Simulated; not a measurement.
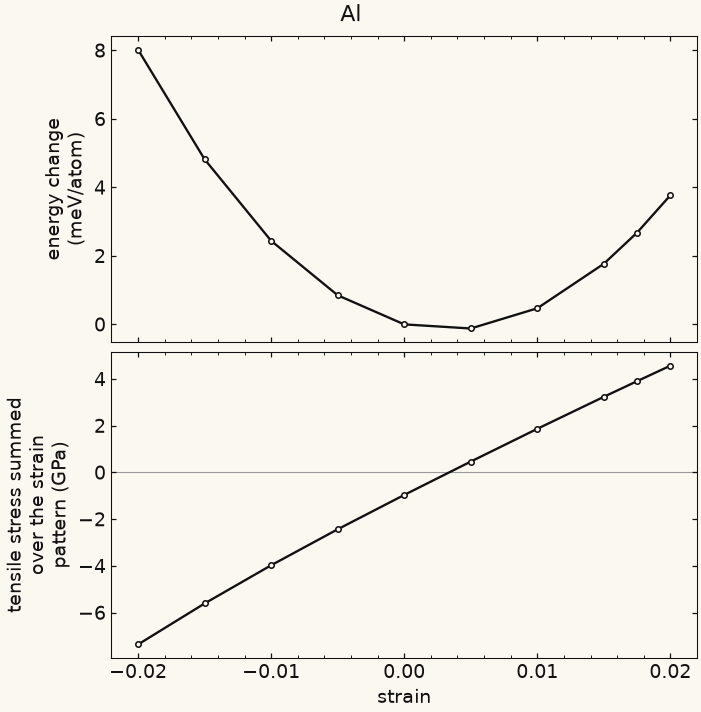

How it was computed, with an electronic-structure code: homogeneous strain of a crystal along one Voigt pattern with engineering shear, fractional coordinates fixed, by plane-wave density functional theory with PAW datasets, free energies less that of the undisturbed cell; scalar-relativistic. Level: r2SCAN, no spin polarisation.

- wave cutoff: 500 eV
- k mesh: 20×20×20
- occupations: Gaussian
- smearing width: 0.15 eV
- k shift: (0, 0, 0) (mesh steps)
- start: as given
- strain pattern: (1, 1, 0, 0, 0, 0) (xx yy zz yz xz xy with engineering shear)

The given structure:
```xyz
1
Lattice="-1.5912 1.5912 1.5912 1.5912 -1.5912 1.5912 1.5912 1.5912 -1.5912" Properties=species:S:1:pos:R:3 pbc="T T T"
Al    0.0000    0.0000    0.0000
```

Energy change and tensile stress summed over the strain pattern against strain for Al, space group Im-3m (No. 229).

The energy change is 8.02 meV/atom at strain −0.0200 and 3.77 meV/atom at 0.0200; the lowest computed point is at strain 0.0050 (−0.12 meV/atom), in a single well. The tensile stress summed over the strain pattern rises from −7.4 GPa at strain −0.0200 to 4.6 GPa at 0.0200, and changes sign near 0.0034. The slope of tensile stress is 290 GPa. The tensile stress at start is −0.963 GPa.

Keep in mind: reference crystal is not relaxed.

Time and hardware: 10 of the runs behind this (r2SCAN single point) took 4.4 to 11 s of wall time each (median 6.3 s), on one thread of Intel Xeon Platinum 8488C (Sapphire Rapids). Launch command: `dft run input.yaml --threads 1 --pin off --max-ram 2560MiB --backend cpu --events-out ev --progress --plain --runs-dir out`. The hosts were shared, so the times are rough. The program was a development build.
